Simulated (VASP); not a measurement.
## Optical-spectrum calculation, with input and output: CdF2 (part 3 of 3)

Continued. System: CdF2 (Fm-3m, 3 atoms in the cell). Method: Kohn-Sham DFT of a periodic cell, PBE, VASP PAW PBE potentials, recommended, no spin polarisation (VASP 6.6.1); cutoff 520 eV, 10×10×10 k-mesh, Gaussian smearing of 0.03 eV. The structure derives from an entry of the Crystallography Open Database.

Geometry of the input (Å; fractional positions):
```
0.0000  2.6970  2.6970
2.6970  0.0000  2.6970
2.6970  2.6970  0.0000
Cd 0.0000  0.0000  0.0000
F  0.2500  0.2500  0.2500
F  0.7500  0.7500  0.7500
```

### Parts of OUTCAR, continued
```
  frequency dependent IMAGINARY DIELECTRIC FUNCTION (independent particle, no local field effects) current-current
     E(ev)      X         Y         Z        XY        YZ        ZX
  --------------------------------------------------------------------------------------------------------------
     0.00000     8.16362     8.16362     8.16362    -0.00000    -0.00000    -0.00000
     0.87696     0.41656     0.41656     0.41656    -0.00000    -0.00000    -0.00000
     1.75392     0.22282     0.22282     0.22282    -0.00000    -0.00000    -0.00000
     2.63088     0.17168     0.17168     0.17168    -0.00000    -0.00000    -0.00000
     3.50784     0.19235     0.19235     0.19235    -0.00000    -0.00000     0.00000
     4.38480     0.86449     0.86449     0.86449    -0.00000    -0.00000     0.00000
     5.26175     1.02243     1.02243     1.02243    -0.00000    -0.00000     0.00000
     6.13871     1.37727     1.37727     1.37727    -0.00000    -0.00000    -0.00000
     7.01567     1.46726     1.46726     1.46726    -0.00000    -0.00000     0.00000
     7.89263     1.33157     1.33157     1.33157     0.00000    -0.00000     0.00000
     8.76959     1.38381     1.38381     1.38381    -0.00000     0.00000    -0.00000
     9.64655     1.37392     1.37392     1.37392    -0.00000    -0.00000     0.00000
    10.52351     2.65305     2.65305     2.65305     0.00000    -0.00000    -0.00000
    11.40047     1.15170     1.15170     1.15170    -0.00000    -0.00000    -0.00000
    12.27743     2.25174     2.25174     2.25174    -0.00000     0.00000     0.00000
    13.15439     1.91309     1.91309     1.91309     0.00000     0.00000    -0.00000
    14.03135     2.61690     2.61690     2.61690    -0.00000    -0.00000    -0.00000
    14.90830     1.94978     1.94978     1.94978    -0.00000    -0.00000     0.00000
    15.78526     1.25584     1.25584     1.25584     0.00000     0.00000    -0.00000
    16.66222     0.85521     0.85521     0.85521     0.00000    -0.00000     0.00000
    17.53918     1.45541     1.45541     1.45541     0.00000     0.00000     0.00000
    18.41614     0.93186     0.93186     0.93186    -0.00000     0.00000    -0.00000
    19.29310     0.73463     0.73463     0.73463     0.00000     0.00000     0.00000
    20.17006     0.81849     0.81849     0.81849     0.00000    -0.00000    -0.00000
    21.04702     1.01895     1.01895     1.01895     0.00000     0.00000    -0.00000
    21.92398     1.09768     1.09768     1.09768     0.00000     0.00000     0.00000
    22.80094     0.81132     0.81132     0.81132     0.00000    -0.00000     0.00000
    23.67790     1.10428     1.10428     1.10428    -0.00000    -0.00000     0.00000
    24.55485     0.96299     0.96299     0.96299     0.00000     0.00000    -0.00000
    25.43181     0.69439     0.69439     0.69439    -0.00000    -0.00000     0.00000
    26.30877     1.07991     1.07991     1.07991     0.00000     0.00000     0.00000
    27.18573     0.84769     0.84769     0.84769     0.00000     0.00000    -0.00000
    28.06269     0.73658     0.73658     0.73658    -0.00000     0.00000    -0.00000
    28.93965     0.56827     0.56827     0.56827     0.00000     0.00000    -0.00000
    29.81661     0.47905     0.47905     0.47905    -0.00000     0.00000     0.00000
    30.69357     0.38811     0.38811     0.38811    -0.00000    -0.00000    -0.00000
    31.57053     0.37405     0.37405     0.37405     0.00000     0.00000     0.00000
    32.44749     0.46087     0.46087     0.46087    -0.00000    -0.00000     0.00000
    33.32445     0.44817     0.44817     0.44817     0.00000     0.00000     0.00000
    34.20140     0.41238     0.41238     0.41238     0.00000     0.00000     0.00000
    35.07836     0.54962     0.54962     0.54962     0.00000     0.00000    -0.00000
    35.95532     0.72661     0.72661     0.72661    -0.00000     0.00000    -0.00000
    36.83228     0.79860     0.79860     0.79860    -0.00000    -0.00000     0.00000
    37.70924     0.58970     0.58970     0.58970     0.00000    -0.00000    -0.00000
    38.58620     0.50103     0.50103     0.50103    -0.00000     0.00000    -0.00000
    39.46316     0.43488     0.43488     0.43488    -0.00000     0.00000     0.00000
    40.34012     0.56646     0.56646     0.56646     0.00000     0.00000    -0.00000
    41.21708     0.62412     0.62412     0.62412     0.00000    -0.00000     0.00000
    42.09404     0.51917     0.51917     0.51917     0.00000    -0.00000     0.00000
    42.97100     0.56120     0.56120     0.56120     0.00000     0.00000    -0.00000
    43.84795     0.42590     0.42590     0.42590    -0.00000    -0.00000    -0.00000
    44.72491     0.42162     0.42162     0.42162     0.00000     0.00000     0.00000
    45.60187     0.38918     0.38918     0.38918     0.00000     0.00000    -0.00000
    46.47883     0.30830     0.30830     0.30830     0.00000     0.00000    -0.00000
    47.35579     0.33226     0.33226     0.33226     0.00000    -0.00000    -0.00000
    48.23275     0.29390     0.29390     0.29390     0.00000     0.00000    -0.00000
    49.10971     0.25311     0.25311     0.25311     0.00000     0.00000     0.00000
    49.98667     0.22779     0.22779     0.22779    -0.00000    -0.00000     0.00000
    50.86363     0.24203     0.24203     0.24203     0.00000     0.00000    -0.00000
    51.74059     0.19745     0.19745     0.19745    -0.00000    -0.00000     0.00000
    52.61755     0.16603     0.16603     0.16603     0.00000    -0.00000     0.00000
    53.49450     0.17537     0.17537     0.17537     0.00000     0.00000    -0.00000
    54.37146     0.13095     0.13095     0.13095     0.00000     0.00000    -0.00000
    55.24842     0.09607     0.09607     0.09607    -0.00000    -0.00000     0.00000
    56.12538     0.06112     0.06112     0.06112    -0.00000    -0.00000     0.00000
    57.00234     0.03087     0.03087     0.03087    -0.00000    -0.00000     0.00000
    57.87930     0.01022     0.01022     0.01022     0.00000     0.00000     0.00000
    58.75626     0.01309     0.01309     0.01309     0.00000    -0.00000     0.00000
    59.63322     0.01405     0.01405     0.01405    -0.00000    -0.00000     0.00000
    60.51018     0.01249     0.01249     0.01249    -0.00000    -0.00000     0.00000
    61.38714     0.01783     0.01783     0.01783    -0.00000     0.00000    -0.00000
    62.26410     0.02227     0.02227     0.02227     0.00000    -0.00000     0.00000
    63.14105     0.01397     0.01397     0.01397    -0.00000    -0.00000    -0.00000
    64.01801     0.01047     0.01047     0.01047    -0.00000    -0.00000     0.00000
    64.89497     0.00637     0.00637     0.00637     0.00000    -0.00000     0.00000
    65.77193     0.00299     0.00299     0.00299    -0.00000    -0.00000    -0.00000
    66.64889     0.00498     0.00498     0.00498    -0.00000    -0.00000    -0.00000
    67.52585     0.00440     0.00440     0.00440    -0.00000    -0.00000    -0.00000
    68.40281     0.00341     0.00341     0.00341     0.00000    -0.00000     0.00000
    69.27977     0.00630     0.00630     0.00630    -0.00000    -0.00000     0.00000
    70.15673     0.00623     0.00623     0.00623     0.00000    -0.00000     0.00000
    71.03369     0.00440     0.00440     0.00440    -0.00000     0.00000     0.00000
    71.91065     0.00087     0.00087     0.00087     0.00000     0.00000     0.00000
    72.78760     0.00033     0.00033     0.00033     0.00000     0.00000     0.00000
    73.66456     0.00021     0.00021     0.00021     0.00000     0.00000     0.00000
    74.54152     0.00017     0.00017     0.00017     0.00000     0.00000     0.00000
    75.41848     0.00015     0.00015     0.00015     0.00000     0.00000     0.00000
    76.29544     0.00013     0.00013     0.00013     0.00000     0.00000     0.00000
    77.17240     0.00012     0.00012     0.00012     0.00000     0.00000     0.00000
    78.04936     0.00010     0.00010     0.00010     0.00000     0.00000     0.00000
    78.92632     0.00009     0.00009     0.00009     0.00000     0.00000     0.00000
    79.80328     0.00009     0.00009     0.00009     0.00000     0.00000     0.00000
    80.68024     0.00008     0.00008     0.00008     0.00000     0.00000     0.00000
    81.55720     0.00007     0.00007     0.00007     0.00000     0.00000     0.00000
    82.43415     0.00007     0.00007     0.00007     0.00000     0.00000     0.00000
    83.31111     0.00006     0.00006     0.00006     0.00000     0.00000     0.00000
    84.18807     0.00006     0.00006     0.00006     0.00000     0.00000     0.00000
    85.06503     0.00005     0.00005     0.00005     0.00000     0.00000     0.00000
    85.94199     0.00005     0.00005     0.00005     0.00000     0.00000     0.00000
    86.81895     0.00005     0.00005     0.00005     0.00000     0.00000     0.00000

  frequency dependent      REAL DIELECTRIC FUNCTION (independent particle, no local field effects) current-current
     E(ev)        X           Y           Z          XY          YZ          ZX
  --------------------------------------------------------------------------------------------------------------
     0.00000     2.78882     2.78882     2.78882    -0.00000    -0.00000    -0.00000
     0.87696     2.80692     2.80692     2.80692    -0.00000    -0.00000    -0.00000
     1.75392     2.86672     2.86672     2.86672    -0.00000    -0.00000    -0.00000
     2.63088     2.99140     2.99140     2.99140    -0.00000    -0.00000    -0.00000
     3.50784     3.28572     3.28572     3.28572    -0.00000    -0.00000    -0.00000
     4.38480     3.91352     3.91352     3.91352    -0.00000    -0.00000     0.00000
     5.26175     3.38568     3.38568     3.38568     0.00000     0.00000    -0.00000
     6.13871     3.28758     3.28758     3.28758     0.00000    -0.00000    -0.00000
     7.01567     2.55631     2.55631     2.55631     0.00000     0.00000     0.00000
     7.89263     2.21568     2.21568     2.21568    -0.00000    -0.00000     0.00000
     8.76959     2.86701     2.86701     2.86701    -0.00000     0.00000     0.00000
     9.64655     3.01216     3.01216     3.01216    -0.00000    -0.00000     0.00000
    10.52351     1.26463     1.26463     1.26463     0.00000     0.00000    -0.00000
    11.40047     1.84144     1.84144     1.84144     0.00000     0.00000     0.00000
    12.27743     2.29888     2.29888     2.29888     0.00000     0.00000    -0.00000
    13.15439     2.17628     2.17628     2.17628    -0.00000    -0.00000     0.00000
    14.03135     0.94625     0.94625     0.94625    -0.00000    -0.00000    -0.00000
    14.90830    -0.03749    -0.03749    -0.03749     0.00000     0.00000    -0.00000
    15.78526     0.67586     0.67586     0.67586     0.00000     0.00000     0.00000
    16.66222     0.73273     0.73273     0.73273     0.00000     0.00000    -0.00000
    17.53918     1.10645     1.10645     1.10645    -0.00000    -0.00000    -0.00000
    18.41614     0.85638     0.85638     0.85638     0.00000     0.00000    -0.00000
    19.29310     0.91152     0.91152     0.91152    -0.00000    -0.00000     0.00000
    20.17006     1.19232     1.19232     1.19232    -0.00000     0.00000    -0.00000
    21.04702     0.85699     0.85699     0.85699    -0.00000     0.00000    -0.00000
    21.92398     0.85600     0.85600     0.85600    -0.00000     0.00000     0.00000
    22.80094     1.05585     1.05585     1.05585    -0.00000    -0.00000     0.00000
    23.67790     1.09221     1.09221     1.09221     0.00000     0.00000    -0.00000
    24.55485     0.64696     0.64696     0.64696     0.00000     0.00000    -0.00000
    25.43181     1.01398     1.01398     1.01398    -0.00000     0.00000    -0.00000
    26.30877     0.94627     0.94627     0.94627    -0.00000    -0.00000     0.00000
    27.18573     0.57746     0.57746     0.57746     0.00000     0.00000     0.00000
    28.06269     0.34159     0.34159     0.34159     0.00000    -0.00000     0.00000
    28.93965     0.52505     0.52505     0.52505     0.00000    -0.00000     0.00000
    29.81661     0.60499     0.60499     0.60499    -0.00000    -0.00000     0.00000
    30.69357     0.65516     0.65516     0.65516     0.00000    -0.00000     0.00000
    31.57053     0.81195     0.81195     0.81195    -0.00000    -0.00000    -0.00000
    32.44749     0.94487     0.94487     0.94487    -0.00000    -0.00000     0.00000
    33.32445     0.87549     0.87549     0.87549     0.00000     0.00000     0.00000
    34.20140     1.00582     1.00582     1.00582    -0.00000    -0.00000     0.00000
    35.07836     1.02769     1.02769     1.02769     0.00000     0.00000    -0.00000
    35.95532     1.05180     1.05180     1.05180    -0.00000    -0.00000     0.00000
    36.83228     0.95515     0.95515     0.95515    -0.00000    -0.00000     0.00000
    37.70924     0.51953     0.51953     0.51953     0.00000    -0.00000    -0.00000
    38.58620     0.76577     0.76577     0.76577     0.00000     0.00000    -0.00000
    39.46316     0.73233     0.73233     0.73233     0.00000     0.00000    -0.00000
    40.34012     0.89556     0.89556     0.89556     0.00000     0.00000    -0.00000
    41.21708     0.74409     0.74409     0.74409    -0.00000    -0.00000    -0.00000
    42.09404     0.63358     0.63358     0.63358    -0.00000    -0.00000    -0.00000
    42.97100     0.68861     0.68861     0.68861     0.00000     0.00000    -0.00000
    43.84795     0.47322     0.47322     0.47322     0.00000     0.00000     0.00000
    44.72491     0.60431     0.60431     0.60431     0.00000     0.00000    -0.00000
    45.60187     0.63445     0.63445     0.63445     0.00000     0.00000    -0.00000
    46.47883     0.63307     0.63307     0.63307    -0.00000    -0.00000     0.00000
    47.35579     0.54850     0.54850     0.54850    -0.00000    -0.00000     0.00000
    48.23275     0.54347     0.54347     0.54347    -0.00000     0.00000    -0.00000
    49.10971     0.59472     0.59472     0.59472    -0.00000    -0.00000    -0.00000
    49.98667     0.57660     0.57660     0.57660    -0.00000    -0.00000    -0.00000
    50.86363     0.57023     0.57023     0.57023    -0.00000    -0.00000     0.00000
    51.74059     0.60901     0.60901     0.60901     0.00000     0.00000     0.00000
    52.61755     0.61588     0.61588     0.61588     0.00000    -0.00000     0.00000
    53.49450     0.60766     0.60766     0.60766    -0.00000     0.00000    -0.00000
    54.37146     0.62652     0.62652     0.62652    -0.00000    -0.00000    -0.00000
    55.24842     0.63201     0.63201     0.63201    -0.00000    -0.00000    -0.00000
    56.12538     0.62599     0.62599     0.62599    -0.00000    -0.00000     0.00000
    57.00234     0.66296     0.66296     0.66296    -0.00000    -0.00000    -0.00000
    57.87930     0.68716     0.68716     0.68716    -0.00000    -0.00000    -0.00000
    58.75626     0.71834     0.71834     0.71834    -0.00000    -0.00000    -0.00000
    59.63322     0.73010     0.73010     0.73010    -0.00000    -0.00000    -0.00000
    60.51018     0.75002     0.75002     0.75002    -0.00000    -0.00000    -0.00000
    61.38714     0.77040     0.77040     0.77040    -0.00000    -0.00000    -0.00000
    62.26410     0.76080     0.76080     0.76080    -0.00000    -0.00000    -0.00000
    63.14105     0.77355     0.77355     0.77355    -0.00000    -0.00000    -0.00000
    64.01801     0.78465     0.78465     0.78465     0.00000    -0.00000    -0.00000
    64.89497     0.79414     0.79414     0.79414    -0.00000    -0.00000     0.00000
    65.77193     0.80507     0.80507     0.80507    -0.00000    -0.00000    -0.00000
    66.64889     0.81561     0.81561     0.81561    -0.00000    -0.00000    -0.00000
    67.52585     0.82210     0.82210     0.82210    -0.00000    -0.00000     0.00000
    68.40281     0.83061     0.83061     0.83061    -0.00000    -0.00000     0.00000
    69.27977     0.83351     0.83351     0.83351    -0.00000    -0.00000     0.00000
    70.15673     0.83808     0.83808     0.83808     0.00000    -0.00000     0.00000
    71.03369     0.84381     0.84381     0.84381    -0.00000    -0.00000     0.00000
    71.91065     0.84740     0.84740     0.84740    -0.00000    -0.00000    -0.00000
    72.78760     0.85414     0.85414     0.85414    -0.00000    -0.00000    -0.00000
    73.66456     0.85973     0.85973     0.85973    -0.00000    -0.00000    -0.00000
    74.54152     0.86463     0.86463     0.86463    -0.00000    -0.00000    -0.00000
    75.41848     0.86912     0.86912     0.86912    -0.00000    -0.00000    -0.00000
    76.29544     0.87330     0.87330     0.87330    -0.00000    -0.00000    -0.00000
    77.17240     0.87722     0.87722     0.87722    -0.00000    -0.00000    -0.00000
    78.04936     0.88091     0.88091     0.88091    -0.00000    -0.00000    -0.00000
    78.92632     0.88440     0.88440     0.88440    -0.00000    -0.00000    -0.00000
    79.80328     0.88771     0.88771     0.88771    -0.00000    -0.00000    -0.00000
    80.68024     0.89085     0.89085     0.89085    -0.00000    -0.00000    -0.00000
    81.55720     0.89385     0.89385     0.89385    -0.00000    -0.00000    -0.00000
    82.43415     0.89670     0.89670     0.89670    -0.00000    -0.00000    -0.00000
    83.31111     0.89943     0.89943     0.89943    -0.00000    -0.00000    -0.00000
    84.18807     0.90203     0.90203     0.90203    -0.00000    -0.00000    -0.00000
    85.06503     0.90452     0.90452     0.90452    -0.00000    -0.00000    -0.00000
    85.94199     0.90691     0.90691     0.90691    -0.00000    -0.00000    -0.00000
    86.81895     0.90920     0.90920     0.90920    -0.00000    -0.00000    -0.00000
```

### CONTCAR
```
CdF2
   1.00000000000000
     0.0000000000000000    2.6969680779999998    2.6969680779999998
     2.6969680779999998    0.0000000000000000    2.6969680779999998
     2.6969680779999998    2.6969680779999998    0.0000000000000000
  Cd              F
     1     2
Direct
     0.0000000000000000    0.0000000000000000    0.0000000000000000
     0.2500000000000000    0.2500000000000000    0.2500000000000000
     0.7500000000000000    0.7500000000000000    0.7500000000000000

  0.00000000E+00  0.00000000E+00  0.00000000E+00
  0.00000000E+00  0.00000000E+00  0.00000000E+00
  0.00000000E+00  0.00000000E+00  0.00000000E+00
```

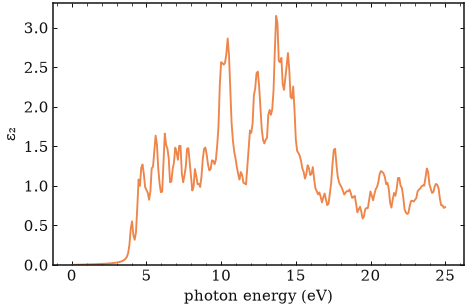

**Figure 1.** Imaginary part of the dielectric function (first component that the program prints). The highest peak, 3.1, lies at 13.68 eV.

### Summary

```json
{"quantity": "outcome", "value": "converged"}
{"quantity": "space group (tolerance 0.01 Å)", "value": "Fm-3m (225)"}
{"quantity": "electrons treated", "value": "26"}
{"quantity": "free energy", "value": "−10.8644 eV"}
{"quantity": "Fermi energy of the self-consistent step", "value": "−1.214 eV"}
{"quantity": "gap on the k-point mesh", "value": "3.06 eV"}
{"quantity": "pressure", "value": "5.78 GPa"}
{"quantity": "largest force (length of the vector)", "value": "under 0.001 eV/Å"}
{"quantity": "wall time", "value": "20 s (CPU time 39 s)"}
{"quantity": "peak memory", "value": "0.24 GiB"}
```

The cell is under a pressure of 5.8 GPa at this level, so it is not at its volume of zero pressure.

Hardware used: 2 MPI ranks of Intel Xeon 6975P-C (Granite Rapids). The host was shared with other jobs.
